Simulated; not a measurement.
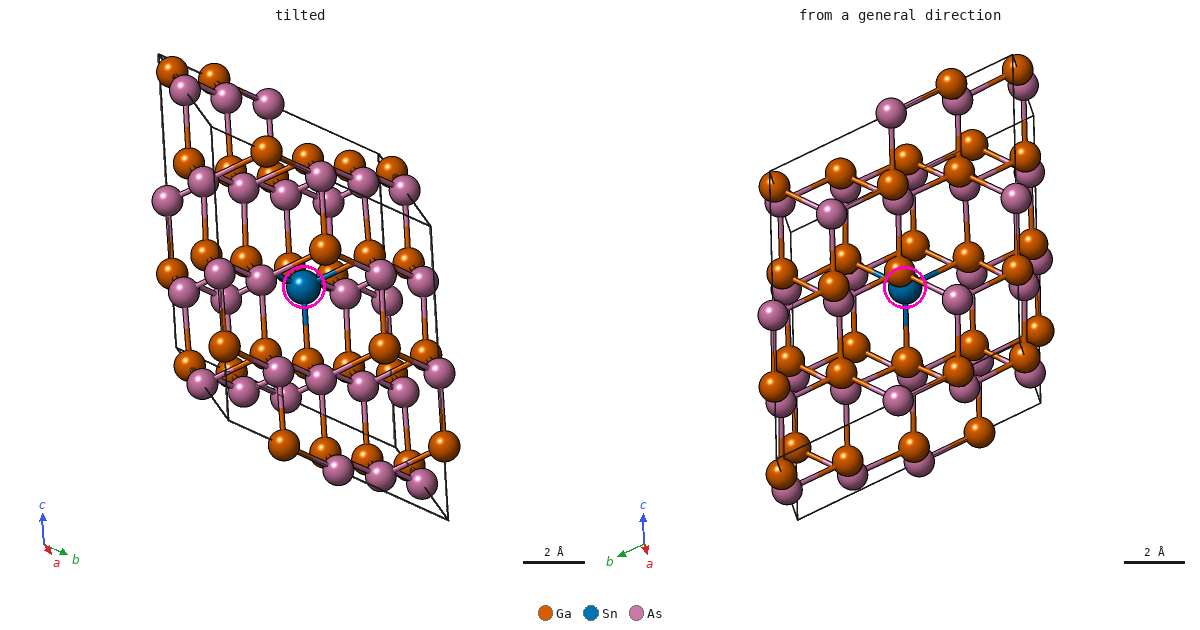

Ball-and-stick drawing of the structure, looking slightly off an axis and from a general direction. The frame is the supercell; atoms at its boundary are shown with their periodic copies. The host is GaAs, in a cell of 32 sites, and the cell is neutral. A ring marks the defect's site.

Where does the cell differ from the host, and how?

Answer. Tin on an arsenic site (a substitutional impurity). It is bonded to four Ga in a tetrahedral arrangement at about 2.5 Å.

Theory: DFT PBEsol, scalar-relativistic, plane waves, PAW. Numerical settings: plane waves to 420 eV, 3×3×3 k-mesh, Gaussian smearing of 0.02 eV, collinear spins.

Is a magnetic moment found?

Answer. No net moment in this solution.

The atoms were relaxed in the host's cell with the program, DFT PBEsol, scalar-relativistic, plane waves, PAW.

Timing: the PBEsol relaxation behind this (32 atoms in its input) took 26 min of wall time on 4 threads of Intel Xeon at 2.1 GHz (Emerald Rapids), with a peak memory of 6.1 GiB. The machine was shared with other jobs. The program was a development build.
